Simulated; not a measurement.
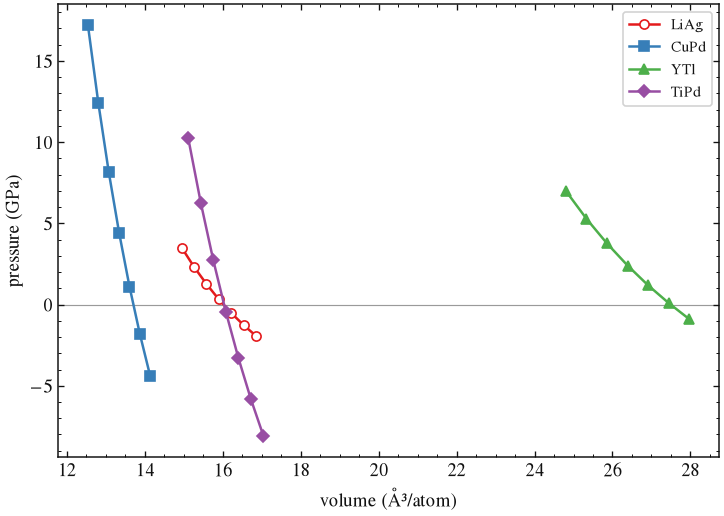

Plotted: pressure against volume, with one curve for each compound, for CuPd, LiAg, TiPd and YTl (all in space group Pm-3m (No. 221)).

Calculation: plane-wave DFT, no spin polarisation; energies at scaled volumes of the given cell, shape and fractions fixed, counted from the fit's minimum, third-order Birch-Murnaghan fit. Level: PBE.

- occupations: Fermi–Dirac
- smearing width: 0.05 eV
- potentials: built-in PAW
- wave cutoff: 420 eV
- density cutoff: 1680 eV

Settings that differ: LiAg: k mesh 8×8×8; CuPd: k mesh 9×9×9; YTl: k mesh 7×7×7; TiPd: k mesh 8×8×8.

### For LiAg: what does the pressure do across the range?

It falls from 3.51 GPa at volume 14.94 Å³/atom to −1.93 GPa at 16.85 Å³/atom, and changes sign near 16.02 Å³/atom.

### For CuPd: what does the pressure do across the range?

It falls from 17.21 GPa at volume 12.54 Å³/atom to −4.42 GPa at 14.14 Å³/atom, and changes sign near 13.71 Å³/atom.

Caveats: spin-orbit coupling left out, heavy elements (YTl).

The computed values:

LiAg:
```csv
volume (Å³/atom),pressure (GPa)
14.94,3.51
15.26,2.32
15.58,1.27
15.90,0.32
16.22,-0.52
16.53,-1.26
16.85,-1.93
```

CuPd:
```csv
volume (Å³/atom),pressure (GPa)
12.54,17.21
12.81,12.42
13.07,8.18
13.34,4.43
13.61,1.11
13.87,-1.82
14.14,-4.42
```

YTl:
```csv
volume (Å³/atom),pressure (GPa)
24.80,6.99
25.33,5.28
25.86,3.76
26.39,2.40
26.92,1.18
27.44,0.09
27.97,-0.90
```

TiPd:
```csv
volume (Å³/atom),pressure (GPa)
15.11,10.23
15.44,6.26
15.76,2.72
16.08,-0.45
16.40,-3.29
16.72,-5.83
17.04,-8.09
```

Timing: 4 timed runs behind this (PBE equation of state; inputs of 2 atoms) needed 4.4 to 17 s of wall time each, on 1 to 2 threads of various Arm Neoverse and Intel Xeon processors. The hosts were shared, and the program was a development build.
